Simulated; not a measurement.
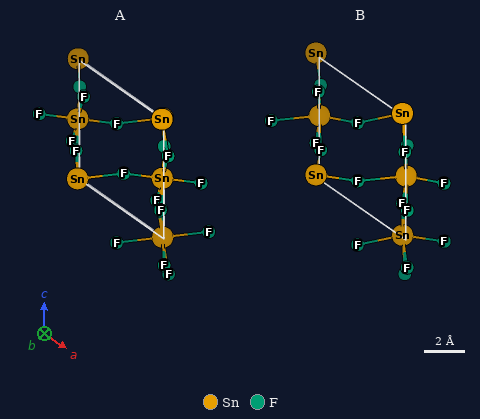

Two geometries of crystalline SnF3 (built on the database structure type), drawn at one scale. One is the start of a relaxation, the other its converged end. Style: ball-and-stick. Shown: the cell of the calculation, reduced to other axes, along the b axis. Lengths and directions refer to the drawn axes.

All numbers below come from DFT, PBEsol, plane waves, PAW. Set-up: plane-wave cutoff 420 eV; k-point mesh 4 × 4 × 4; occupations fermi dirac; smearing width 0.05 eV; no spin polarisation; cell and atoms relaxed; force threshold 0.01 eV/Å; at most 120 steps.

Which of the two is the end point?

Structure A is the relaxed one. Case: shaken. After 12 accepted moves (17 points after the start) the energy has fallen by 201 meV per atom. Largest force component: 2.2 eV/Å at the start, 0.003 eV/Å at the end. Pressure: −2.04 GPa at the start and −0.01 GPa at the end. The line search rejected the trial steps at points 4, 13 of the run, counted from 0. At 3 points the geometry stayed and the basis and grid were re-selected for the new cell (energy shift of 1.8 meV per atom at most each time). The largest move relative to the cell is that of an F atom, 0.51 Å roughly along [2 1 3]. By element the largest moves are F 0.51 Å, Sn 0.29 Å. Cell: a 6.158 → 6.034 Å (−2.0 %), b 6.177 → 6.062 Å (−1.9 %), c 6.186 → 6.042 Å (−2.3 %), α 90.5° → 89.5°, β 119.5° → 119.9°, γ 119.5° → 119.7°. Volume −6.1 %. Near-neighbour distances that change, for instance: F–Sn 2.477 → 1.989 Å, F–Sn 2.302 → 1.989 Å, F–Sn 2.670 → 2.366 Å, F–Sn 2.081 → 2.361 Å. Bond angles that change, for instance: F–Sn–F 158.1° → 180.0°, Sn–F–Sn 172.6° → 156.2°, F–Sn–F 103.2° → 90.0°. The space group (tolerance 0.01 Å) goes from P1 (No. 1) to P-1 (No. 2).

Cost: the PBEsol relaxation behind this (8 atoms in its input) took 2.2 min (wall time) on 4 threads of Arm Neoverse V1, with a peak memory of 0.58 GiB. The command was `dft run input.yaml --threads 4 --pin off --max-ram 4608MiB --backend cpu --events-out ev --progress --plain --runs-dir out`. The host was shared with other jobs. The program was a development build.
